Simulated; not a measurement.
# AlSi$_{31}$ (charge −1): geometry relaxation (part 2 of 2)

AlSi$_{31}$ (defect cell, 32 atoms in the cell, total charge −1); DFT PBEsol, scalar-relativistic, plane waves, PAW, no spin polarisation; cutoff 420 eV, 3×3×3 k-mesh, Gaussian smearing of 0.02 eV. The structure derives from a Materials Project entry. It belongs to a series of runs on one base structure; here: Al on a Si site (b), charge -1, atoms relaxed at the host's cell.

**Output, continued**
```
  k-point 1: bands = ["-5.6089", "-4.9029", "-4.3019", "-4.2813", "-4.2379", "-4.0742", "-3.5761", "-3.5148", "-3.1884", "-3.1728", "-3.1210", "-2.9877", "-2.8392", "-2.6841", "-2.2928", "-1.7047", "-1.3547", "-0.6594", "-0.5073", "-0.4889", "-0.4168", "-0.3683", "-0.2796", "0.0195", "0.4754", "0.5737", "0.7894", "0.8584", "0.9271", "1.3679", "1.6922", "2.2414", "2.4077", "2.4434", "2.4750", "2.4794", "2.5705", "2.6437", "2.7071", "3.0096", "3.0161", "3.1589", "3.2338", "3.4737", "3.6098", "3.6160", "3.6716", "3.7534", "3.7799", "3.8150", "3.9829", "4.0154", "4.0945", "4.2826", "4.2875", "4.3238", "4.6052", "4.7620", "4.8504", "4.9578", "5.1550", "5.4820", "5.6307", "6.1625", "6.9473", "7.2336", "7.3117", "7.6175", "7.7512", "7.7575", "8.5765", "8.6026", "8.6282", "8.6629", "8.6698", "8.7118", "8.7189", "8.7279", "8.8949", "8.9228", "8.9362", "8.9802", "9.0087", "9.1766", "9.2344", "9.4569", "9.4680", "9.4697", "9.6177", "9.6581", "9.6903", "9.6928", "9.7770", "9.8226", "9.9876", "9.9913"]
  k-point 2: bands = ["-5.1921", "-5.1921", "-5.0092", "-4.4427", "-3.8085", "-3.8085", "-3.6449", "-3.3720", "-3.3720", "-3.1725", "-2.7107", "-2.7107", "-2.7022", "-2.6259", "-2.6259", "-1.9543", "-0.6799", "-0.6799", "-0.6724", "-0.6305", "-0.6305", "-0.5659", "-0.4170", "-0.4170", "0.1014", "0.6308", "0.6308", "0.7889", "1.2208", "2.0505", "2.1095", "2.1095", "2.2073", "2.2073", "2.2314", "2.7028", "2.7028", "2.8077", "3.1034", "3.1034", "3.1608", "3.3036", "3.3036", "3.4048", "3.4279", "3.4279", "3.4885", "3.5646", "3.5646", "3.8125", "3.9545", "3.9576", "3.9576", "4.3184", "4.4827", "4.4827", "4.9581", "5.0162", "5.0162", "5.1344", "5.1344", "5.5057", "5.5057", "5.5194", "7.4599", "7.4599", "7.4734", "7.8240", "7.8426", "7.8440", "7.8440", "7.9950", "7.9950", "8.0354", "8.0857", "8.0857", "8.2052", "8.5086", "8.5086", "8.7652", "9.2313", "9.2313", "9.2888", "9.2888", "9.3164", "9.5984", "9.5985", "9.5985", "10.0870", "10.1465", "10.1465", "10.2210", "10.2210", "10.3182", "10.3604", "10.3658"]
  k-point 3: bands = ["-5.3731", "-4.7441", "-4.6837", "-4.6837", "-4.4882", "-3.9330", "-3.6191", "-3.6139", "-3.6139", "-3.3082", "-2.3991", "-2.3428", "-2.3428", "-2.0559", "-1.6138", "-1.5599", "-1.5599", "-1.2770", "-0.8613", "-0.8135", "-0.8135", "-0.7141", "-0.5854", "-0.5494", "-0.5494", "0.2230", "1.2195", "1.8010", "1.8789", "1.8789", "1.9122", "2.1572", "2.2215", "2.2215", "2.4228", "2.4736", "2.4736", "2.4865", "2.6233", "2.9439", "3.0566", "3.0566", "3.1301", "3.6690", "3.6690", "3.7160", "3.8301", "3.8700", "3.8700", "4.1404", "4.1999", "4.2719", "4.2719", "4.4163", "4.4402", "4.5176", "4.5176", "4.8490", "4.8590", "4.8590", "4.8747", "4.9960", "5.3740", "5.3740", "6.7758", "7.7185", "7.7780", "7.8690", "7.8690", "7.8705", "7.9740", "8.1408", "8.1408", "8.1810", "8.5714", "8.7674", "8.7771", "8.7771", "8.8375", "9.3581", "9.3614", "9.3614", "9.3625", "9.4206", "9.4295", "9.4295", "9.4855", "9.5209", "9.5252", "9.5252", "9.6065", "9.7747", "9.7747", "9.7781", "9.7882", "10.3832"]
--- Relaxed structure (2 steps of the walk, 2 accepted, 0 SCFs on fresh bases) ---
  F+E_penalty+E_count = -19783.73034832 eV   max|allowed force component| = 2.088e-2 eV/Å
  atoms:
    - { symbol: Al, position: [0.24999999999999994, 0.49999999999999994, 0.0] }
    - { symbol: Si, position: [0.24999999999999994, 0.7525088068441255, 0.7503453666864771] }
    - { symbol: Si, position: [0.24999999999999994, 0.0, 0.49999999999999994] }
    - { symbol: Si, position: [0.5025088068441255, 0.2503453666864772, 0.0] }
    - { symbol: Si, position: [0.24999999999999994, 0.25034536668647717, 0.25250880684412547] }
    - { symbol: Si, position: [0.5025088068441255, 0.4999999999999999, 0.7503453666864771] }
    - { symbol: Si, position: [0.49965463331352267, 0.7496546333135227, 0.5021634401576482] }
    - { symbol: Si, position: [0.7499999999999999, 0.0, 0.0] }
    - { symbol: Si, position: [0.4996546333135227, 0.0021634401576483414, 0.24965463331352272] }
    - { symbol: Si, position: [0.7478365598423515, 0.24749119315587445, 0.7474911931558744] }
    - { symbol: Si, position: [0.7499999999999999, 0.49999999999999994, 0.49999999999999994] }
    - { symbol: Si, position: [0.000345366686477222, 0.7525088068441255, 0.0] }
    - { symbol: Si, position: [0.7521634401576482, 0.7496546333135228, 0.24965463331352278] }
    - { symbol: Si, position: [-0.0025088068441255773, -0.0021634401576483553, 0.7474911931558743] }
    - { symbol: Si, position: [-0.0025088068441255496, 0.24749119315587442, 0.49783655984235153] }
    - { symbol: Si, position: [0.0003453666864772498, 0.5, 0.2525088068441255] }
    - { symbol: Si, position: [-0.006051974005248373, 0.24394802599475157, 0.7439480259947515] }
    - { symbol: Si, position: [-0.0006315638790114416, 0.49999999999999994, 0.501241270886997] }
    - { symbol: Si, position: [0.001872834766008441, 0.7506315638790113, 0.2506315638790114] }
    - { symbol: Si, position: [0.24999999999999994, 0.0012412708869971034, 0.7493684361209885] }
    - { symbol: Si, position: [-0.0006315638790114144, 0.001241270886997065, 0.0] }
    - { symbol: Si, position: [0.24999999999999997, 0.24936843612098855, 0.501241270886997] }
    - { symbol: Si, position: [0.24999999999999994, 0.49999999999999994, 0.2560519740052484] }
    - { symbol: Si, position: [0.5006315638790113, 0.7506315638790114, 0.7518728347660084] }
    - { symbol: Si, position: [0.25000000000000006, 0.7560519740052485, 0.0] }
    - { symbol: Si, position: [0.4981271652339915, -0.001241270886997044, 0.49875872911300295] }
    - { symbol: Si, position: [0.5006315638790113, 0.25187283476600847, 0.2506315638790114] }
    - { symbol: Si, position: [0.7512412708869971, 0.49999999999999994, 0.7493684361209885] }
    - { symbol: Si, position: [0.5060519740052485, 0.5, -4.336808689942018e-19] }
    - { symbol: Si, position: [0.7487587291130029, 0.7481271652339916, 0.4987587291130029] }
    - { symbol: Si, position: [0.7487587291130029, -0.0012412708869971034, 0.24812716523399153] }
    - { symbol: Si, position: [0.7512412708869971, 0.24936843612098852, 0.0] }
```

**Trajectory as extended XYZ (Å, eV, eV/Å), 2 frames, from step=1 to step=2**
```
32
Lattice="-5.4338 5.4338 5.4338 5.4338 -5.4338 5.4338 5.4338 5.4338 -5.4338" Properties=species:S:1:pos:R:3:forces:R:3 step=1 energy=-19783.72493
Al    1.3585   -1.3585    4.0754    0.0000   0.0000   0.0000
Si    6.8027    1.3462    1.3707    0.0940  -0.0138   0.0138
Si    1.3585    4.0754   -1.3585    0.0000   0.0000   0.0000
Si   -1.3707    1.3707    4.0858   -0.0138   0.0138   0.0940
Si    1.3688    1.3707    1.3462    0.0940   0.0138  -0.0138
Si    4.0631    4.0858    1.3707   -0.0138   0.0940   0.0138
Si    4.0877    1.3707    4.0650    0.0138   0.0138  -0.0940
Si   -4.0754    4.0754    4.0754    0.0000   0.0000   0.0000
Si   -1.3462    4.0650    1.3707    0.0138  -0.0940   0.0138
Si    1.3481    6.7800    1.3462   -0.0940  -0.0138  -0.0138
Si    1.3585    4.0754    4.0754    0.0000   0.0000   0.0000
Si    4.0877   -4.0877    4.0858    0.0138  -0.0138   0.0940
Si    1.3481    1.3707    6.8046   -0.0940   0.0138   0.0138
Si    4.0631    4.0650   -4.0877   -0.0138  -0.0940  -0.0138
Si    4.0631    1.3462   -1.3688   -0.0138  -0.0138  -0.0940
Si    4.0877   -1.3481    1.3462    0.0138   0.0940  -0.0138
Si    5.3965    2.6796   -2.7542    0.0496   0.0496   0.0496
Si    5.4442    0.0044   -0.0104   -0.0220  -0.0718   0.0220
Si    5.4294   -2.7065    2.7273    0.0718  -0.0220  -0.0220
Si    2.7213    5.4235   -2.7065   -0.0718   0.0220  -0.0220
Si    0.0104   -0.0104    0.0044   -0.0220   0.0220  -0.0718
Si    2.7213    2.7273   -0.0104   -0.0718  -0.0220   0.0220
Si    2.7542    0.0373    2.6796   -0.0496  -0.0496   0.0496
Si    5.4442    2.7273    2.7125   -0.0220  -0.0220   0.0718
Si    2.7542   -2.7542    5.4712   -0.0496   0.0496  -0.0496
Si   -0.0044    5.4235   -0.0104    0.0718   0.0220   0.0220
Si    0.0104    2.7125    2.7273   -0.0220   0.0718  -0.0220
Si    2.7065    5.4382    2.7273    0.0220  -0.0718  -0.0220
Si   -0.0373    0.0373    5.4712    0.0496  -0.0496  -0.0496
Si    2.7065    2.7125    5.4235    0.0220   0.0718   0.0220
Si   -2.7273    5.4235    2.7125    0.0220   0.0220   0.0718
Si   -2.7273    2.7273    5.4382    0.0220  -0.0220  -0.0718
32
Lattice="-5.4338 5.4338 5.4338 5.4338 -5.4338 5.4338 5.4338 5.4338 -5.4338" Properties=species:S:1:pos:R:3:forces:R:3 step=2 energy=-19783.73035
Al    1.3585   -1.3585    4.0754    0.0000   0.0000   0.0000
Si    6.8078    1.3467    1.3702    0.0209  -0.0040   0.0040
Si    1.3585    4.0754   -1.3585    0.0000   0.0000   0.0000
Si   -1.3702    1.3702    4.0909   -0.0040   0.0040   0.0209
Si    1.3740    1.3702    1.3467    0.0209   0.0040  -0.0040
Si    4.0636    4.0909    1.3702   -0.0040   0.0209   0.0040
Si    4.0871    1.3702    4.0599    0.0040   0.0040  -0.0209
Si   -4.0754    4.0754    4.0754    0.0000   0.0000   0.0000
Si   -1.3467    4.0599    1.3702    0.0040  -0.0209   0.0040
Si    1.3429    6.7805    1.3467   -0.0209  -0.0040  -0.0040
Si    1.3585    4.0754    4.0754    0.0000   0.0000   0.0000
Si    4.0871   -4.0871    4.0909    0.0040  -0.0040   0.0209
Si    1.3429    1.3702    6.8040   -0.0209   0.0040   0.0040
Si    4.0636    4.0599   -4.0871   -0.0040  -0.0209  -0.0040
Si    4.0636    1.3467   -1.3740   -0.0040  -0.0040  -0.0209
Si    4.0871   -1.3429    1.3467    0.0040   0.0209  -0.0040
Si    5.4009    2.6840   -2.7498    0.0012   0.0012   0.0012
Si    5.4440    0.0033   -0.0102   -0.0085  -0.0143   0.0085
Si    5.4305   -2.7067    2.7271    0.0143  -0.0085  -0.0085
Si    2.7202    5.4237   -2.7067   -0.0143   0.0085  -0.0085
Si    0.0102   -0.0102    0.0033   -0.0085   0.0085  -0.0143
Si    2.7202    2.7271   -0.0102   -0.0143  -0.0085   0.0085
Si    2.7498    0.0329    2.6840   -0.0012  -0.0012   0.0012
Si    5.4440    2.7271    2.7136   -0.0085  -0.0085   0.0143
Si    2.7498   -2.7498    5.4667   -0.0012   0.0012  -0.0012
Si   -0.0033    5.4237   -0.0102    0.0143   0.0085   0.0085
Si    0.0102    2.7136    2.7271   -0.0085   0.0143  -0.0085
Si    2.7067    5.4371    2.7271    0.0085  -0.0143  -0.0085
Si   -0.0329    0.0329    5.4667    0.0012  -0.0012  -0.0012
Si    2.7067    2.7136    5.4237    0.0085   0.0143   0.0085
Si   -2.7271    5.4237    2.7136    0.0085   0.0085   0.0143
Si   -2.7271    2.7271    5.4371    0.0085  -0.0085  -0.0143
```

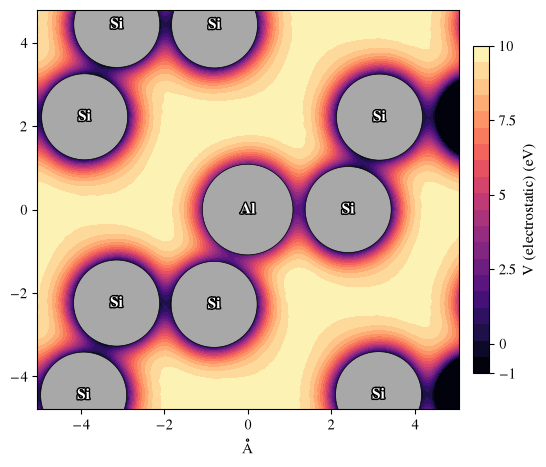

**Figure 1.** Electrostatic potential energy of an electron on the (11̄0) plane of the calculation cell. Grey discs, where drawn, cover atomic cores. The plane passes through Al and Si nuclei. Outside the cores the potential energy rises away from the atoms and is highest about 2.2 Å from the nearest atoms; outside the discs it spans about 11 eV, and its zero is arbitrary. The plotted fields are those of the smooth pseudo-waves, so they aren't physical inside the PAW spheres.

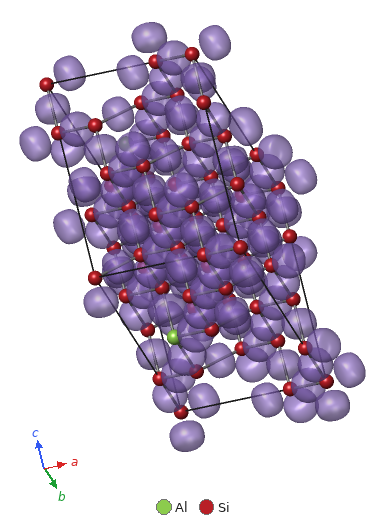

**Figure 2.** Isosurface of the electron localisation function at 0.75 (purple), seen at an oblique angle. Core shells and regions of very low density are left out. Sticks mark near contacts. The outline is the calculation cell. The ELF exceeds this value in four regions between bonded Al–Si atoms (shared pairs) and 60 regions between bonded Si–Si atoms (shared pairs), counted in one cell of 32 atoms.  Values along some short contacts: Si–Si (2.34 Å): the ELF peaks at about 0.95 between the atoms (a shared electron pair). Al–Si (2.41 Å): the ELF peaks at about 0.95 between the atoms (a shared electron pair).

A run of the PBEsol relaxation behind this (32 atoms in its input) took 23 s on 4 threads of Arm Neoverse V1, with a peak memory of 1.3 GiB. Command: `dft run input.yaml --threads 4 --pin off --max-ram 6144MiB --backend cpu --events-out ev --progress --plain --runs-dir out`. The machine was shared, and the program was a development build.
